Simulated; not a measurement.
System: Si (space group I4/mmm).

Calculation: plane-wave DFT, no spin polarisation; energies at scaled volumes of the given cell, shape and fractions fixed, counted from the fit's minimum, third-order Birch-Murnaghan fit. All runs: no spin polarisation.

- occupations: Fermi–Dirac
- smearing width: 0.05 eV
- potentials: built-in PAW

Settings that differ: PBEsol: density cutoff 1680 eV, wave cutoff 420 eV, k mesh 13×13×13; LDA: density cutoff 1680 eV, wave cutoff 420 eV, k mesh 13×13×13; PBE0: density cutoff 1680 eV, wave cutoff 420 eV, k mesh 6×6×6; r2SCAN: density cutoff 2000 eV, wave cutoff 500 eV, k mesh 13×13×13.

Predict the pressure against volume, with one curve for each functional. The cases: PBEsol; LDA; PBE0; r2SCAN.

The fitted equilibrium volumes, smallest first, are PBE0 13.921, LDA 13.944, r2SCAN 13.963, PBEsol 14.109 Å³/atom. The fitted bulk moduli, smallest first, are r2SCAN 93.7, LDA 96.6, PBEsol 97.4, PBE0 116.7 GPa. For PBEsol, the pressure falls from 8.19 GPa at volume 13.14 Å³/atom to −4.19 GPa at 14.82 Å³/atom, and changes sign near 14.11 Å³/atom. For LDA, the pressure falls from 6.62 GPa at volume 13.14 Å³/atom to −5.05 GPa at 14.82 Å³/atom, and changes sign near 13.94 Å³/atom. For PBE0, the pressure falls from 7.80 GPa at volume 13.14 Å³/atom to −6.15 GPa at 14.82 Å³/atom, and changes sign near 13.92 Å³/atom.

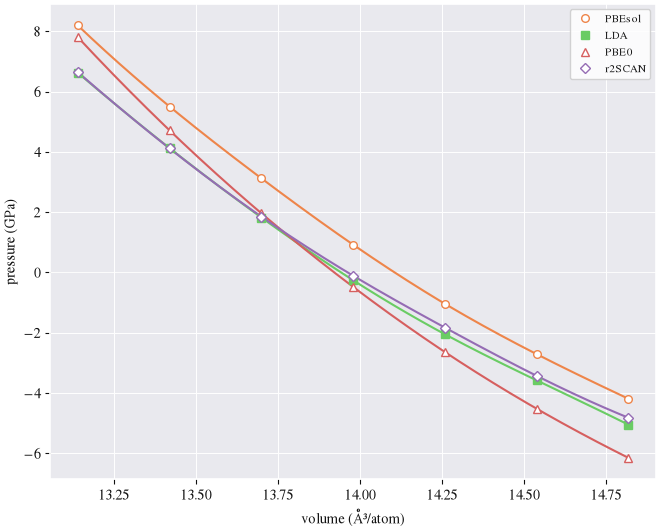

Limits of the calculation: coarse k mesh (PBE0); shape and atomic fractions are frozen while scaling, which makes layered, chain and framework solids too stiff.

Cost: 32 timed runs behind this needed 3.8 s to 2.5 min of wall time each (median 8.3 s), on 2 threads of Intel Xeon at 2.5 GHz (Skylake/Cascade Lake). Among them: LDA single point (7 runs), 3.8 to 5.7 s each; PBEsol single point (7 runs), 4.4 to 8 s each; PBE0 single point (7 runs), 17 to 27 s each; LDA equation of state, 32 s; r2SCAN equation of state, 60 s; PBE0 equation of state, 2.5 min. Each time covers all that its run computed. The hosts were shared, so the times are rough. The program was a development build.
